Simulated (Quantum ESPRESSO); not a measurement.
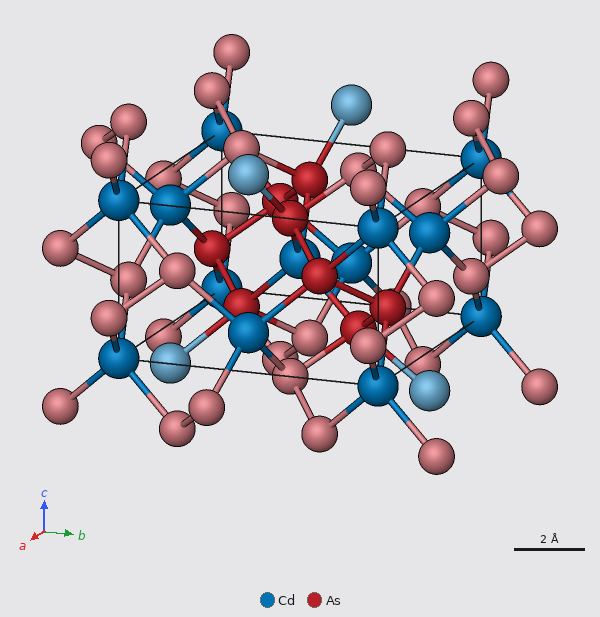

**Figure 1.** The structure as given in the input (ball-and-stick view of the cell 2 times as large as that of the calculation, set on its symmetry axes, seen slightly off an axis; neighbours outside the cell are drawn fainter). An atom can appear more than once, as a periodic image. Near neighbours in the periodic cell (some may lie outside the picture): Cd has 4 As at 2.72 Å; As has 2 As at 2.44 Å and 2 Cd at 2.72 Å.

Run report: CdAs$_{2}$, band-structure run (part 1 of 2)

CdAs$_{2}$ (6 atoms in the cell), computed with Kohn-Sham DFT of a periodic cell, PBEsol, GBRV 1.5 PBEsol, no spin polarisation (Quantum ESPRESSO 7.5).

The structure derives from a Materials Project entry.

The program's output
```
This program is part of the open-source Quantum ESPRESSO suite
     for quantum simulation of materials; please cite
         "P. Giannozzi et al., J. Phys.:Condens. Matter 21 395502 (2009);
         "P. Giannozzi et al., J. Phys.:Condens. Matter 29 465901 (2017);
         "P. Giannozzi et al., J. Chem. Phys. 152 154105 (2020);
          URL
     in publications or presentations arising from this work. More details at

     Message from routine setup:
     using ibrav=0 with symmetry is DISCOURAGED, use correct ibrav instead

     K-points division:     npool     =       2
     Subspace diagonalization in iterative solution of the eigenvalue problem:
     a serial algorithm will be used

     G-vector sticks info
     --------------------
     sticks:   dense  smooth     PW     G-vecs:    dense   smooth      PW
     Sum        2739    1367    407               118723    42019    6811

     Using Slab Decomposition

     bravais-lattice index     =            0
     lattice parameter (alat)  =       8.0000  a.u.
     unit-cell volume          =    1030.2330 (a.u.)^3
     number of atoms/cell      =            6
     number of atomic types    =            2
     number of electrons       =        44.00
     number of Kohn-Sham states=           31
     kinetic-energy cutoff     =      45.0000  Ry
     charge density cutoff     =     360.0000  Ry
     scf convergence threshold =      1.2E-09
     mixing beta               =       0.5000
     number of iterations used =            8  plain     mixing
     Exchange-correlation= SLA  PW   PSX  PSC
                           (   1   4  10   8   0   0   0)

     celldm(1)=   8.000000  celldm(2)=   0.000000  celldm(3)=   0.000000
     celldm(4)=   0.000000  celldm(5)=   0.000000  celldm(6)=   0.000000

     crystal axes: (cart. coord. in units of alat)
               a(1) = (  -0.949365   0.949365   0.558135 )
               a(2) = (   0.949365  -0.949365   0.558135 )
               a(3) = (   0.949365   0.949365  -0.558135 )

     reciprocal axes: (cart. coord. in units 2 pi/alat)
               b(1) = ( -0.000000  0.526668  0.895841 )
               b(2) = (  0.526668 -0.000000  0.895841 )
               b(3) = (  0.526668  0.526668  0.000000 )

     PseudoPot. # 1 for Cd read from file:
     cd_pbesol_v1.uspp.F.UPF
     Pseudo is Ultrasoft + core correction, Zval = 12.0
     Generated by new atomic code, or converted to UPF format
     Using radial grid of  889 points,  6 beta functions with:
                l(1) =   0
                l(2) =   0
                l(3) =   1
                l(4) =   1
                l(5) =   2
                l(6) =   2
     Q(r) pseudized with  6 coefficients,  rinner =    1.000   1.000   1.000
                                                       1.000   1.000

     PseudoPot. # 2 for As read from file:
     as_pbesol_v1.uspp.F.UPF
     Pseudo is Ultrasoft + core correction, Zval =  5.0
     Generated by new atomic code, or converted to UPF format
     Using radial grid of  875 points,  6 beta functions with:
                l(1) =   0
                l(2) =   0
                l(3) =   1
                l(4) =   1
                l(5) =   2
                l(6) =   2
     Q(r) pseudized with  8 coefficients,  rinner =    1.300   1.300   1.300
                                                       1.300   1.300

     atomic species   valence    mass     pseudopotential
     Cd               12.00   112.41400     Cd( 1.00)
     As                5.00    74.92160     As( 1.00)

      8 Sym. Ops. (no inversion) found ( 4 have fractional translation)

   Cartesian axes

     site n.     atom                  positions (alat units)
         1        Cd     tau(   1) = (   0.0000000   0.0000000   0.0000000  )
         2        Cd     tau(   2) = (   0.0000000   0.9493651   0.2790674  )
         3        As     tau(   3) = (   0.4746825   0.1171648   0.4186010  )
         4        As     tau(   4) = (   0.1171648   0.4746825   0.6976684  )
         5        As     tau(   5) = (   0.4746825   0.8322003  -0.1395337  )
         6        As     tau(   6) = (   0.8322003   0.4746825   0.1395337  )

     number of k points=    40  Fermi-Dirac smearing, width (Ry)=  0.0037
                       cart. coord. in units 2pi/alat
        k(    1) = (   0.0000000   0.0000000   0.0000000), wk =   0.0058309
        k(    2) = (   0.0752383   0.0752383   0.0000000), wk =   0.0233236
        k(    3) = (   0.1504765   0.1504765   0.0000000), wk =   0.0233236
        k(    4) = (   0.2257148   0.2257148   0.0000000), wk =   0.0233236
        k(    5) = (   0.0752383  -0.0000000   0.1279773), wk =   0.0466472
        k(    6) = (   0.1504765   0.0752383   0.1279773), wk =   0.0932945
        k(    7) = (   0.2257148   0.1504765   0.1279773), wk =   0.0932945
        k(    8) = (   0.3009530   0.2257148   0.1279773), wk =   0.0466472
        k(    9) = (   0.1504765  -0.0000000   0.2559546), wk =   0.0466472
        k(   10) = (   0.2257148   0.0752383   0.2559546), wk =   0.0932945
        k(   11) = (   0.3009530   0.1504765   0.2559546), wk =   0.0932945
        k(   12) = (   0.0752383  -0.0752383   0.2559546), wk =   0.0466472
        k(   13) = (   0.2257148  -0.0000000   0.3839319), wk =   0.0466472
        k(   14) = (   0.3009530   0.0752383   0.3839319), wk =   0.0932945
        k(   15) = (   0.3761913   0.1504765   0.3839319), wk =   0.0466472
        k(   16) = (   0.0752383  -0.1504765   0.3839319), wk =   0.0932945
        k(   17) = (   0.1504765   0.1504765   0.2559546), wk =   0.0466472
        k(   18) = (   0.2257148   0.2257148   0.2559546), wk =   0.0466472
        k(   19) = (  -0.0000000  -0.0000000   0.2559546), wk =   0.0116618
        k(   20) = (   0.2257148   0.1504765   0.3839319), wk =   0.0932945
        k(   21) = (   0.3009530   0.2257148   0.3839319), wk =   0.0466472
        k(   22) = (  -0.0000000  -0.0752383   0.3839319), wk =   0.0466472
        k(   23) = (  -0.0000000  -0.1504765   0.5119092), wk =   0.0466472
        k(   24) = (   0.0752383  -0.0752383   0.5119092), wk =   0.0466472
        k(   25) = (  -0.0000000   0.3009530  -0.2559546), wk =   0.0466472
        k(   26) = (  -0.4514295  -0.1504765  -0.2559546), wk =   0.0932945
        k(   27) = (   0.0000000   0.2257148  -0.1279773), wk =   0.0466472
        k(   28) = (   0.0752383   0.3009530  -0.1279773), wk =   0.0932945
        k(   29) = (  -0.3761913  -0.1504765  -0.1279773), wk =   0.0466472
        k(   30) = (  -0.0000000   0.1504765  -0.0000000), wk =   0.0233236
        k(   31) = (   0.0752383   0.2257148  -0.0000000), wk =   0.0466472
        k(   32) = (   0.1504765   0.3009530  -0.0000000), wk =   0.0466472
        k(   33) = (  -0.0000000  -0.0000000   0.5119092), wk =   0.0116618
        k(   34) = (  -0.0000000  -0.0752383   0.6398865), wk =   0.0466472
        k(   35) = (  -0.0000000   0.3761913  -0.1279773), wk =   0.0466472
        k(   36) = (  -0.4514295  -0.0752383  -0.1279773), wk =   0.0466472
        k(   37) = (   0.0000000   0.3009530  -0.0000000), wk =   0.0233236
        k(   38) = (   0.0752383   0.3761913  -0.0000000), wk =   0.0466472
        k(   39) = (  -0.0000000  -0.0000000   0.7678638), wk =   0.0116618
        k(   40) = (  -0.0000000   0.4514295  -0.0000000), wk =   0.0233236

     Dense  grid:   118723 G-vectors     FFT dimensions: (  72,  72,  72)

     Smooth grid:    42019 G-vectors     FFT dimensions: (  60,  60,  50)

     Initial potential from superposition of free atoms

     starting charge      42.9990, renormalised to      44.0000

     negative rho (up, down):  4.505E-02 0.000E+00
     Starting wfcs are   34 randomized atomic wfcs

     Self-consistent Calculation

     iteration #  1     ecut=    45.00 Ry     beta= 0.50
     Davidson diagonalization with overlap
     ethr =  1.00E-02,  avg # of iterations =  3.4

     Threshold (ethr) on eigenvalues was too large:
     Diagonalizing with lowered threshold

     Davidson diagonalization with overlap
     ethr =  2.73E-04,  avg # of iterations =  3.0

     negative rho (up, down):  4.414E-02 0.000E+00

     total energy              =    -388.88600454 Ry
     estimated scf accuracy    <       0.11943117 Ry

     iteration #  2     ecut=    45.00 Ry     beta= 0.50
     Davidson diagonalization with overlap
     ethr =  2.71E-04,  avg # of iterations =  2.1

     negative rho (up, down):  4.467E-02 0.000E+00

     total energy              =    -388.91455297 Ry
     estimated scf accuracy    <       0.01451602 Ry

     iteration #  3     ecut=    45.00 Ry     beta= 0.50
     Davidson diagonalization with overlap
     ethr =  3.30E-05,  avg # of iterations =  5.5

     negative rho (up, down):  4.495E-02 0.000E+00

     total energy              =    -388.91585683 Ry
     estimated scf accuracy    <       0.00233098 Ry

     iteration #  4     ecut=    45.00 Ry     beta= 0.50
     Davidson diagonalization with overlap
     ethr =  5.30E-06,  avg # of iterations =  3.8

     negative rho (up, down):  4.500E-02 0.000E+00

     total energy              =    -388.91608864 Ry
     estimated scf accuracy    <       0.00012117 Ry

     iteration #  5     ecut=    45.00 Ry     beta= 0.50
     Davidson diagonalization with overlap
     ethr =  2.75E-07,  avg # of iterations =  5.2

     negative rho (up, down):  4.510E-02 0.000E+00

     total energy              =    -388.91622697 Ry
     estimated scf accuracy    <       0.00000860 Ry

     iteration #  6     ecut=    45.00 Ry     beta= 0.50
     Davidson diagonalization with overlap
     ethr =  1.95E-08,  avg # of iterations =  5.0

     negative rho (up, down):  4.512E-02 0.000E+00

     total energy              =    -388.91623278 Ry
     estimated scf accuracy    <       0.00000211 Ry

     iteration #  7     ecut=    45.00 Ry     beta= 0.50
     Davidson diagonalization with overlap
     ethr =  4.79E-09,  avg # of iterations =  3.9

     negative rho (up, down):  4.513E-02 0.000E+00

     total energy              =    -388.91623366 Ry
     estimated scf accuracy    <       0.00000014 Ry

     iteration #  8     ecut=    45.00 Ry     beta= 0.50
     Davidson diagonalization with overlap
     ethr =  3.07E-10,  avg # of iterations =  5.4

     negative rho (up, down):  4.514E-02 0.000E+00

     total energy              =    -388.91623381 Ry
     estimated scf accuracy    <          2.9E-09 Ry

     iteration #  9     ecut=    45.00 Ry     beta= 0.50
     Davidson diagonalization with overlap
     ethr =  6.68E-12,  avg # of iterations =  6.9

     negative rho (up, down):  4.514E-02 0.000E+00

     End of self-consistent calculation

          k = 0.0000 0.0000 0.0000 (  5253 PWs)   bands (ev):

    -7.1651  -4.4280  -4.4280  -2.5923  -2.2841  -2.2524  -2.2524  -2.1655
    -2.0801  -2.0343  -2.0260  -1.9474  -1.9474  -0.5565   0.8744   1.9747
     3.5340   3.5340   4.0245   4.0358   5.1950   5.1950   6.2292   8.9506
     9.2331   9.2331  10.5567  10.5567  10.8890  11.6650  11.6764

          k = 0.0752 0.0752 0.0000 (  5269 PWs)   bands (ev):

    -7.1251  -4.5441  -4.4086  -2.6164  -2.2896  -2.2595  -2.2268  -2.1634
    -2.1063  -2.0511  -2.0244  -1.9457  -1.9169  -0.5913   0.9847   2.0417
     3.4857   3.5909   4.0986   4.1273   5.0585   5.1151   6.4422   8.8750
     9.1683   9.6845  10.1052  10.5857  11.0848  11.1750  11.6569

          k = 0.1505 0.1505 0.0000 (  5277 PWs)   bands (ev):

    -7.0254  -4.8000  -4.3623  -2.6779  -2.2940  -2.2703  -2.1885  -2.1607
    -2.1399  -2.0790  -2.0166  -1.9486  -1.8797  -0.6540   1.2016   2.2108
     3.4801   3.5926   4.1681   4.4388   4.8480   5.0417   6.9792   8.5578
     8.7437   9.7523  10.0929  10.5740  11.0280  11.4577  11.6251

          k = 0.2257 0.2257 0.0000 (  5267 PWs)   bands (ev):

    -6.9320  -5.0068  -4.3221  -2.7340  -2.2931  -2.2733  -2.1953  -2.1594
    -2.1329  -2.0964  -2.0062  -1.9566  -1.8646  -0.6904   1.3458   2.3479
     3.5495   3.5812   4.1351   4.5326   4.7799   5.3340   7.5245   7.9888
     8.1912   9.3685  10.2596  10.8709  10.9973  11.5358  11.9171

          k = 0.0752-0.0000 0.1280 (  5262 PWs)   bands (ev):

    -7.0565  -4.9243  -4.0101  -2.6014  -2.3395  -2.2404  -2.1629  -2.1525
    -2.0956  -2.0455  -2.0197  -1.9361  -1.8544  -0.8337   1.0283   2.0302
     2.8673   3.3255   3.8621   4.1538   5.0472   5.7081   7.3031   8.4008
     9.3576   9.8804  10.0416  10.8116  11.0918  11.2854  11.4186

          k = 0.1505 0.0752 0.1280 (  5261 PWs)   bands (ev):

    -6.9848  -4.9934  -4.0981  -2.6676  -2.3294  -2.2281  -2.1617  -2.1471
    -2.1261  -2.0645  -2.0182  -1.9283  -1.8550  -0.8276   1.1856   1.9886
     3.0601   3.5084   3.9087   4.2008   5.1271   5.4398   7.4357   8.6060
     9.0839   9.5211   9.8719  10.6235  11.0693  11.3849  11.7120

          k = 0.2257 0.1505 0.1280 (  5267 PWs)   bands (ev):

    -6.8823  -5.1183  -4.1665  -2.7545  -2.3089  -2.2278  -2.1748  -2.1490
    -2.1308  -2.0864  -2.0101  -1.9400  -1.8462  -0.8160   1.3635   1.9336
     3.3713   3.5241   4.1239   4.4429   4.9834   5.3377   7.4931   8.4437
     8.6941   9.2783   9.7459  10.6825  11.0222  11.2884  11.9897

          k = 0.3010 0.2257 0.1280 (  5242 PWs)   bands (ev):

    -6.8302  -5.1883  -4.1838  -2.7948  -2.2905  -2.2434  -2.1698  -2.1682
    -2.1204  -2.0936  -2.0045  -1.9484  -1.8428  -0.8087   1.4329   1.9080
     3.3792   3.8179   4.0972   4.4635   5.0015   5.3435   7.5958   7.9616
     8.6859   9.1595   9.6479  10.9069  11.2218  11.2646  12.1379

          k = 0.1505-0.0000 0.2560 (  5255 PWs)   bands (ev):

    -6.7562  -5.4075  -3.7204  -2.7128  -2.3088  -2.1771  -2.1589  -2.1214
    -2.0913  -2.0694  -2.0112  -1.8231  -1.8152  -1.2880   1.1776   1.9274
     2.4737   3.0830   3.7836   4.1291   5.3358   5.8877   8.3756   8.4901
     8.9660   9.5336  10.0371  10.7951  10.9999  11.4394  11.9567

          k = 0.2257 0.0752 0.2560 (  5257 PWs)   bands (ev):

    -6.6750  -5.4598  -3.8004  -2.8376  -2.2832  -2.1890  -2.1557  -2.1241
    -2.1033  -2.0757  -2.0115  -1.8951  -1.8177  -1.1577   1.0778   2.1189
     2.5879   3.3593   4.0165   4.2235   5.2697   5.5984   8.0802   8.2961
     8.6108   9.7355  10.0760  10.4279  10.9776  11.3470  12.0111

          k = 0.3010 0.1505 0.2560 (  5252 PWs)   bands (ev):

    -6.6001  -5.5146  -3.8574  -2.9307  -2.2582  -2.2074  -2.1549  -2.1252
    -2.1105  -2.0851  -2.0090  -1.9429  -1.8155  -1.0713   1.0523   2.1943
     2.7013   3.5713   4.1102   4.4956   5.1485   5.4372   7.5343   8.4335
     8.5660   9.2944  10.0015  10.6388  11.0027  11.3586  12.0553

          k = 0.0752-0.0752 0.2560 (  5252 PWs)   bands (ev):

    -6.7890  -5.3887  -3.6819  -2.6507  -2.3237  -2.1746  -2.1572  -2.1226
    -2.0820  -2.0698  -2.0097  -1.8211  -1.7735  -1.3616   1.3102   1.7562
     2.4190   2.8550   3.8155   4.1945   5.2439   5.9564   8.4256   8.8846
     9.1796   9.7082   9.8107  10.3709  10.9095  11.5314  11.7870

          k = 0.2257-0.0000 0.3839 (  5251 PWs)   bands (ev):

    -6.3421  -5.8582  -3.4505  -3.0251  -2.2194  -2.1957  -2.1629  -2.1060
    -2.0756  -2.0616  -2.0057  -1.9258  -1.6656  -1.5043   0.9555   1.7974
     2.6233   3.6256   3.7475   4.1967   5.1216   5.4502   8.0386   8.3163
     9.0748   9.7244  10.0573  10.5876  11.3234  11.6030  12.5979

          k = 0.3010 0.0752 0.3839 (  5232 PWs)   bands (ev):

    -6.2788  -5.9053  -3.4450  -3.1186  -2.2212  -2.1817  -2.1555  -2.1260
    -2.0829  -2.0604  -2.0061  -1.9521  -1.7475  -1.3679   0.9078   1.9385
     2.6966   3.4898   3.9093   4.3853   5.0121   5.4073   7.7655   8.5225
     8.7556   9.5198  10.2157  10.4760  11.2182  11.8057  12.7361

          k = 0.3762 0.1505 0.3839 (  5230 PWs)   bands (ev):

    -6.2448  -5.9319  -3.4354  -3.1630  -2.2241  -2.1698  -2.1545  -2.1417
    -2.0873  -2.0583  -2.0106  -1.9706  -1.7715  -1.3118   0.9237   1.9911
     2.9176   3.1401   3.9486   4.3013   5.2956   5.4662   7.5531   8.3143
     9.0073   9.3300  10.2076  10.5287  11.0943  11.9710  12.6868

          k = 0.0752-0.1505 0.3839 (  5249 PWs)   bands (ev):

    -6.3853  -5.8274  -3.4456  -2.9434  -2.2389  -2.1868  -2.1630  -2.1109
    -2.0707  -2.0616  -2.0077  -1.9241  -1.6271  -1.5752   1.1361   1.6930
     2.4344   3.3182   3.7833   4.1937   5.2763   5.5954   8.2277   8.4477
     9.2022   9.7495   9.9394  10.3823  11.2439  11.7140  12.4492

          k = 0.1505 0.1505 0.2560 (  5260 PWs)   bands (ev):

    -6.7079  -5.4451  -3.7605  -2.7878  -2.2938  -2.1800  -2.1557  -2.1153
    -2.1018  -2.0786  -2.0122  -1.9033  -1.7872  -1.2079   1.3381   1.7321
     2.5370   3.3375   4.0022   4.1618   5.2031   5.6382   8.0872   8.5331
     9.2090   9.7397   9.8121  10.4249  10.5411  11.2353  12.2597

          k = 0.2257 0.2257 0.2560 (  5246 PWs)   bands (ev):
```

The PBEsol band structure behind this (6 atoms in its input) took 5.5 min (wall time) on 2 MPI ranks of Arm Neoverse V2. The host was shared with other jobs, which can slow a run.
